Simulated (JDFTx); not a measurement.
# Energy of ZnAg along an even scaling of the cell

System: ZnAg (Pm-3m, 2 atoms in the cell).
Method: Kohn-Sham DFT of a periodic cell, PBEsol, PseudoDojo-SR-PBEsol-0.4.1-standard, no spin polarisation (JDFTx 1.7.0 (patched build)).

The 7 runs differ only in the geometry, by an even scaling of the cell at fixed fractional positions. The structure derives from an entry of the Crystallography Open Database.

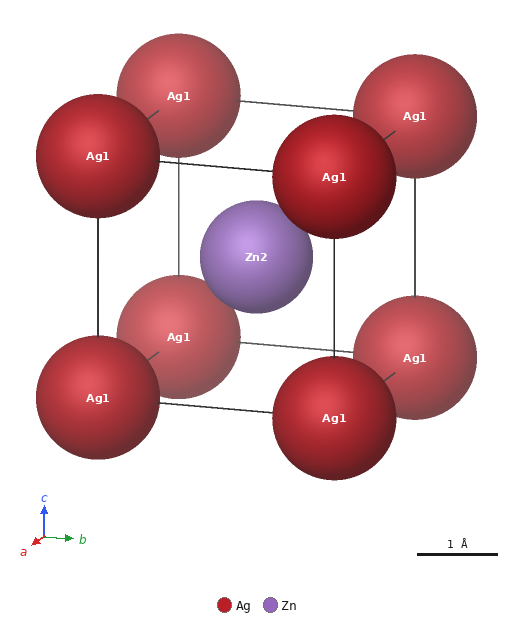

Figure 1. The structure of run 4 (spheres-only view of the cell of the calculation, seen slightly off an axis; atoms are numbered from 1 in the order of the input). An atom can appear more than once, as a periodic image.

### Input of run 4
```
lattice \
    5.9639756493     0.0000000000     0.0000000000 \
    0.0000000000     5.9639756493     0.0000000000 \
    0.0000000000     0.0000000000     5.9639756493
coords-type Lattice
ion Ag     0.0000000000     0.0000000000     0.0000000000 1
ion Zn     0.5000000000     0.5000000000     0.5000000000 1

ion-species pseudo/Ag.upf
ion-species pseudo/Zn.upf
elec-cutoff 42 336
elec-ex-corr gga-PBEsol
kpoint-folding 8 8 8
elec-smearing Fermi 0.0018374661
elec-n-bands 27
electronic-SCF nIterations 100 energyDiffThreshold 1e-09
electronic-minimize nIterations 30 energyDiffThreshold 1e-7
forces-output-coords Cartesian

dump-name run.$VAR
dump End Ecomponents EigStats BandEigs Kpoints Forces Stress ElecDensity Dtot KEdensity
```

Command:
```bash
jdftx -c 1 -i ZnAg.in -o ZnAg.out
```

Lattice vectors (Å) and fractional positions of run 4:
```
   3.156000    0.000000    0.000000
   0.000000    3.156000    0.000000
   0.000000    0.000000    3.156000
Ag  0.000000  0.000000  0.000000
Zn  0.500000  0.500000  0.500000
```

Run 5 differs from it as follows:
```diff
-    5.9639756493     0.0000000000     0.0000000000 \
-    0.0000000000     5.9639756493     0.0000000000 \
-    0.0000000000     0.0000000000     5.9639756493
+    6.0034733279     0.0000000000     0.0000000000 \
+    0.0000000000     6.0034733279     0.0000000000 \
+    0.0000000000     0.0000000000     6.0034733279
```

### Results, with one run withheld

| run | volume per atom (Å³) | free energy per atom, from the lowest run given (meV) | pressure (GPa) |
| --- | --- | --- | --- |
| 1 | 14.774 | 3.82 | 3.25 |
| 2 | 15.089 | 0.00 | 0.60 |
| 3 | 15.403 | 1.03 | −1.70 |
| 4 | 15.717 | 6.32 | −3.74 |
| 5 | 16.032 | ? | ? |
| 6 | 16.346 | 27.59 | −7.06 |
| 7 | 16.660 | 42.71 | −8.41 |

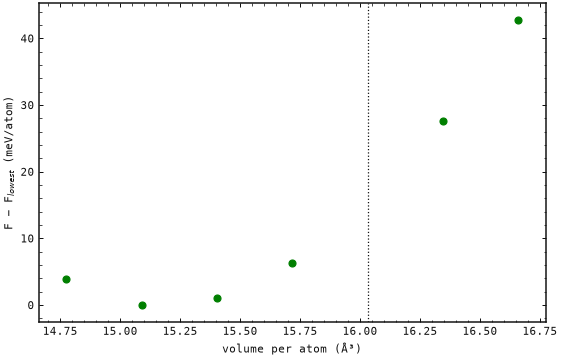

Figure 2. Free energy per atom of the runs given; the dotted line marks run 5.

What should run 5 give?

A cubic polynomial in V^(−2/3) (the Birch–Murnaghan form), fitted to the 6 runs given, misses them by at most 0.01 meV per atom. With x = V^(−2/3) − 0.15989 Å⁻², it reads F = 4.6766 − 2945.7 x + 4.4151e+05 x² + 1.8592e+06 x³ (meV per atom). At run 5 it gives 15.34 meV per atom, and the run itself gives 15.32. The slope of the fit gives a pressure −dF/dV of −5.46 GPa there, and the run prints −5.49 GPa. The fit has its minimum at 15.173 Å³ per atom, where V d²F/dV² gives 115 GPa: the bulk modulus at this level, since symmetry fixes the shape and the positions.

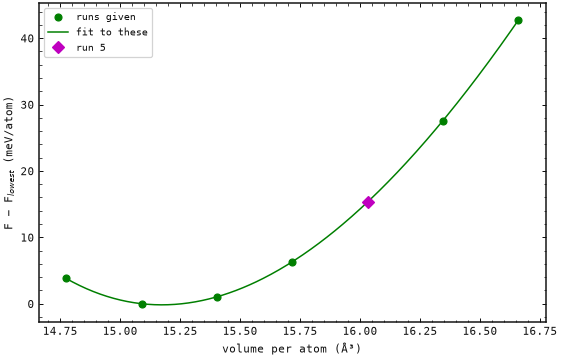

Figure 3. The fit and the withheld run.

### Some lines of the output (run 5)
```
[...]
unit cell volume = 216.375
     Etot =     -353.8883468608390785
        F =     -353.8884300638405875
	HOMO-LUMO gap: +0.012353
	Optical gap  : +0.083658 at state 24 ( [ +0.125000 +0.500000 +0.500000 ] spin 0 )
```

Timing: 7 timed runs behind this (PBEsol equation of state; inputs of 2 atoms) took 41 to 44 s of wall time each (median 42 s), on one thread of Intel Xeon 6975P-C (Granite Rapids). The hosts were shared with other jobs, which can slow a run.
